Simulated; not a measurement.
Cell and atoms:

```yaml
crystal:
  lattice:
    - [4.02000, 0.06030, 0.00000]
    - [0.06030, 4.02000, 0.00000]
    - [0.00000, 0.00000, 4.02000]
  atoms:
    - { symbol: Tb, position: [0.00000, 0.00000, 0.00000] }
    - { symbol: Tb, position: [0.50000, 0.50000, 0.50000] }
```

> Work out the structure from the coordinates.

The element is terbium. Strictly the space group is Fmmm (No. 69, within 0.01 Å). It is a distorted form of a body-centred cubic structure, space group Im-3m (No. 229) within 0.25 Å: body-centred cubic (W type). The cell holds two atoms. Around each Tb lie eight Tb in a cubic arrangement at 3.45 to 3.52 Å. The bonds build a three-dimensional framework.

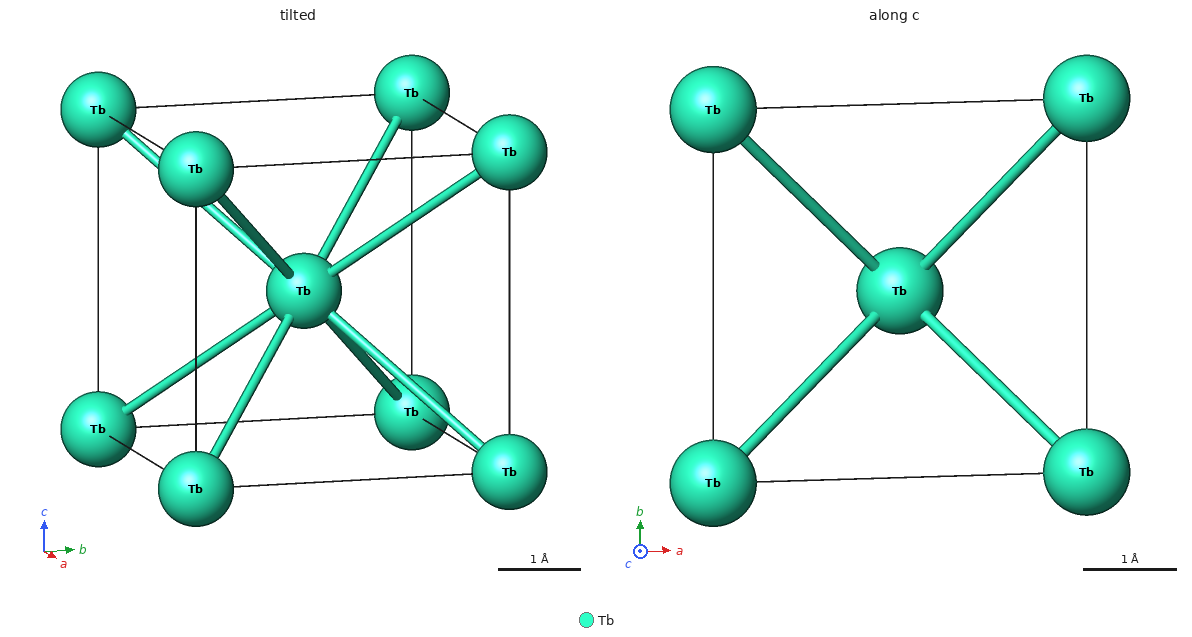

The image is a ball-and-stick drawing of a crystal, viewed slightly off an axis and along the c axis. Lines trace the edges of the drawn cell (a repeat of the simulation cell). Colours: terbium teal.

Starting structure: a structure as deposited in the Crystallography Open Database. The cell was then strained or its atoms displaced on purpose. It went into a calculation with the program.

Time and hardware: the run behind this needed 2.2 min of wall time on one thread (processor not recorded). The program was a development build.
